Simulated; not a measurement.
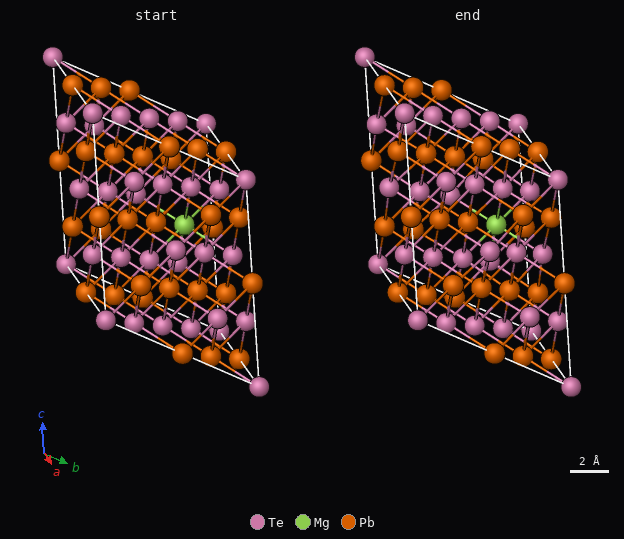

The structure of a defect cell of composition MgTe16Pb15 before (left) and after (right) a relaxation, at one scale.

The picture is a ball-and-stick view of the cell of the calculation, seen slightly off an axis.

The calculation used an electronic-structure code, DFT PBEsol, scalar-relativistic, plane waves, PAW. (plane-wave cutoff 420 eV; k-point mesh 2 × 2 × 2; occupations gaussian; smearing width 0.02 eV; mesh shifted by (0.5, 0.5, 0.5); no spin polarisation; atoms relaxed in a fixed cell; force threshold 0.03 eV/Å; at most 40 steps)

Describe what moved and what it gained.

Answer. The largest moves, 0.14 Å, are those of Te atoms. Largest moves by element: Te 0.14 Å, Pb 0.01 Å. Mg stays in place. The cell doesn't change. Some distances before and after: Pb–Te 3.223 → 3.360 Å, Mg–Te 3.223 → 3.085 Å, Pb–Te 3.223 → 3.232 Å. Among the angles between lasting bonds that change: Pb–Te–Pb 180.0° → 175.4°, Te–Pb–Te 90.0° → 85.4°, Te–Pb–Te 90.0° → 92.4°. Over 2 geometry steps the energy falls by 0.186 eV per cell of the calculation. The largest force component goes from 0.46 to 0.003 eV/Å.

Run time: the PBEsol relaxation behind this (32 atoms in its input) took 27 s (wall time) on 8 threads of Arm Neoverse V2, with a peak memory of 3 GiB. The command was `dft run input.yaml --threads 8 --pin off --max-ram 16384MiB --backend cpu --events-out ev --progress --plain --runs-dir out`. The host was shared with other jobs. The program was a development build.
